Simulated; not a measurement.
**SrLaCoO4: density, localisation and related maps**

Input file:

```
crystal:
  lattice:
    - [-1.8941716287, 1.8941716287, 6.1139681926]
    - [1.8941716287, -1.8941716287, 6.1139681926]
    - [1.8941716287, 1.8941716287, -6.1139681926]
  atoms:
    - { symbol: Co, position: [0.0034666468, 0.0034666468, 0.0], spin: 1.24 }
    - { symbol: La, position: [0.3602858657, 0.3602858657, 0.0] }
    - { symbol: O, position: [0.9949720142, 0.4949720142, 0.5] }
    - { symbol: O, position: [0.4949720142, 0.9949720142, 0.5] }
    - { symbol: O, position: [0.8393791615, 0.8393791615, 0.0] }
    - { symbol: O, position: [0.1667659116, 0.1667659116, 0.0] }
    - { symbol: Sr, position: [0.6402003859, 0.6402003859, 0.0] }
basis:
  ecutwfc: 420
kpoints:
  mp_grid: { grid: [12, 12, 12] }
hamiltonian:
  xc: pbesol
scf:
  occupations: { method: gaussian, width: 0.05 }
  lower_state_search: "off"
output:
  forces: true
  stress: true
  eigenvalues: true
  populations: true
  write_density: true
  write_potential: true
  elf: true
  volumetric_format: npy
magnetization:
  spin_polarized: true
relax:
  adjacent_minimum: "off"
  f_tol: 0.005
  max_steps: 80
  cell: { stress_tol: 0.05 }
```

Launched as:

```sh
dft run input.yaml --threads 8 --pin off --max-ram 14336MiB --backend cpu --events-out ev --progress --plain --runs-dir out
```

Below, planes, directions and counts refer to the conventional cell (a = 3.78 Å, b = 3.78 Å, c = 12.19 Å, α = 90.00°, β = 90.00°, γ = 90.00°).

The fields are those of the run's last geometry, not of the input's.

Space group I4mm; a cell that goes back to a database of computed crystals (as listed there, or changed since), not necessarily the ambient phase; spin-polarised.

These are results of DFT PBEsol, scalar-relativistic, plane waves, PAW, not measurements.

In a PAW calculation such maps are meaningful between the atoms, not at the nuclei.

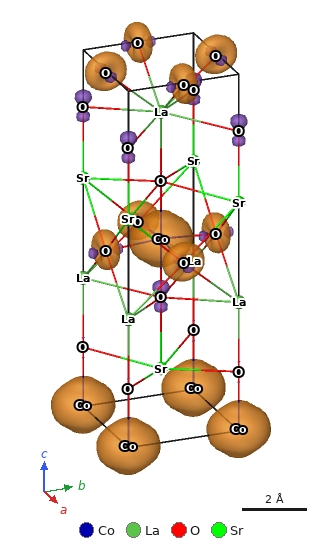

Figure 1. Isosurfaces of the spin density at +0.02 (orange) and −0.02 e/Å³ (purple), seen at an oblique angle. Sticks mark near contacts.

Question: Which atoms carry the moments, and with what signs?

Answer: The largest spin moments sit on Co: +0.8 μB (×2) in one cell of 14 atoms: parallel main moments, as the calculation's own cell holds one site of this kind. The cell of the calculation (7 atoms) carries 0.9 μB of net spin moment.

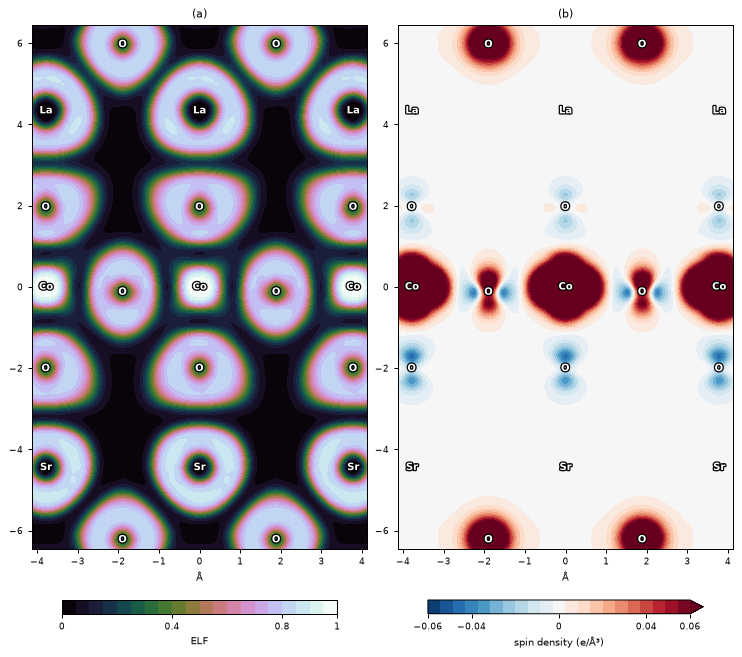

Figure 2. (a) electron localisation function; (b) spin density (up minus down) on the (100) plane of the conventional cell.

Question: Read the bonding off the picture.

Answer:
- The plane passes through Co, La, O and Sr nuclei.
- Co–O (1.90 Å): the ELF peaks at about 0.80 in the valence shell of O, 0.6 Å from its nucleus, and is about 0.20 at the midpoint (no localised pair shows between them).
- La–O (2.38 Å): the ELF is about 0.25 at the midpoint: no localised pair shows between them.
- Sr–O (2.44 Å): the ELF is about 0.10 at the midpoint (no localised pair shows between them).
- Co–O (1.96 Å): the ELF peaks at about 0.80 in the valence shell of O, 0.6 Å from its nucleus, and is about 0.20 at the midpoint (no localised pair shows between them).
- Co–O (2.01 Å): the ELF peaks at about 0.80 in the valence shell of O, 0.7 Å from its nucleus, and is about 0.20 at the midpoint; no shared electron pair shows on this line.
- The features right at Co, La and Sr lie inside the PAW spheres, where the map follows smoothed inner orbitals and isn't to be read closely.

Question: Does the calculation make it a metal, or give it a gap?

Answer: It has no gap at the Fermi level in this calculation; for some compounds with open d or f shells that is a failure of the functional, or of the magnetic order tried, and not a property.

Time and hardware: the PBEsol cell relaxation behind this (7 atoms in its input) needed 2 min on 8 threads of Intel Xeon 6975P-C (Granite Rapids), with a peak memory of 1.2 GiB. The host was shared, and the program was a development build.
